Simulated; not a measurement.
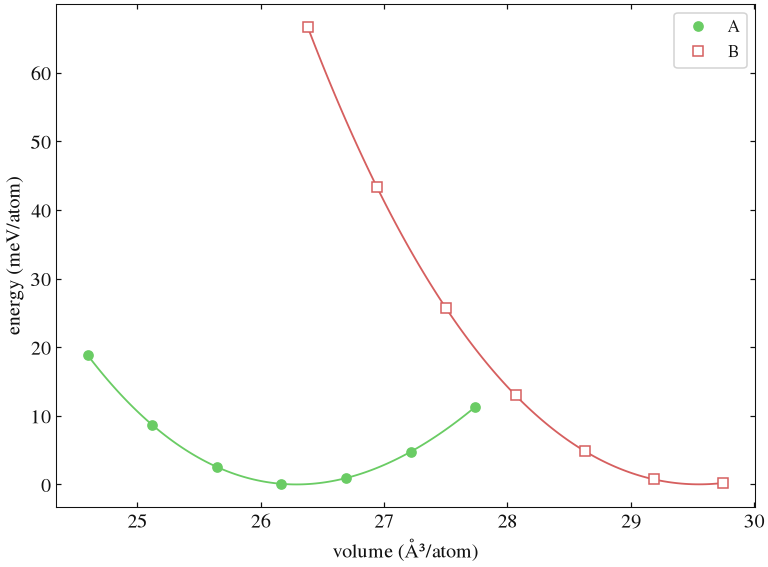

The figure compares two calculations of the energy against volume, each curve from its own zero. The first is for HgSe, space group F-43m (No. 216).

The cell holds 2 atoms.

How it was computed, with an electronic-structure code: plane-wave DFT, no spin polarisation; energies at scaled volumes of the given cell, shape and fractions fixed, counted from the fit's minimum, third-order Birch-Murnaghan fit. Level: r2SCAN.

| setting | value |
| --- | --- |
| k mesh | 8×8×8 |
| occupations | Fermi–Dirac |
| smearing width | 0.05 eV |
| potentials | built-in PAW |
| wave cutoff | 500 eV |
| density cutoff | 2000 eV |

In the second, Hg is replaced by Mg on all its sites, which gives MgSe in the same structure.

Which of A and B is the second calculation, and what did the change do?

Answer. A. The equilibrium volume falls from 29.55 to 26.29 Å³/atom (−11 %) and the bulk modulus hardly changes (50.2 and 49.6 GPa).

For HgSe, limits of the calculation: spin-orbit coupling left out, heavy elements.

V0 and the bulk modulus come from third-order Birch–Murnaghan fits.

Cost: of two timed runs behind this (r2SCAN equation of state; inputs of 2 atoms), the shorter took 20 s of wall time and the longer 28 s, on 2 threads of Intel Xeon Platinum 8488C (Sapphire Rapids) or Intel Xeon at 2.7 GHz. The hosts were shared, and the program was a development build.
